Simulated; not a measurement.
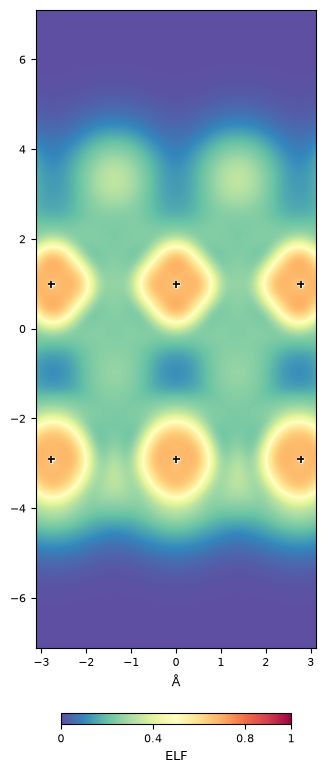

The ELF on a plane through atoms (crosses mark nuclei in the plane).

Theory: DFT PBE+D3(BJ), scalar-relativistic, plane waves, PAW.

Candidates:
A. Pt (slab), a = 5.56 Å, b = 5.56 Å, c = 21.89 Å, α = 90.00°, β = 90.00°, γ = 90.00°. Relaxed with some atoms or directions held in place (force components of up to 0.3 eV/Å remain).
B. HIr₁₆Cl (slab), a = 5.43 Å, b = 5.43 Å, c = 25.42 Å, α = 90.00°, β = 90.00°, γ = 90.00°. Relaxed with some atoms or directions held in place (force components of up to 1.0 eV/Å remain); computed without spin polarisation.
C. HW₁₂Se₂₄ (cell charge −1, with a compensating background) (cell with a defect), a = 9.60 Å, b = 9.60 Å, c = 9.60 Å, α = 72.58°, β = 72.58°, γ = 72.58°. 

Which system is this?

Candidate A: Pt on the (100) plane of the calculation cell, a cut from vacuum to vacuum, which holds Pt.

Timing: 3 timed runs behind this (PBE+D3(BJ) relaxation; inputs of 16 to 37 atoms) took 44 s to 16 min of wall time each, on 4 threads of AMD EPYC 9R45 (Zen 5) or Intel Xeon Platinum 8375C (Ice Lake). The hosts were shared, so the times are rough. The program was a development build.
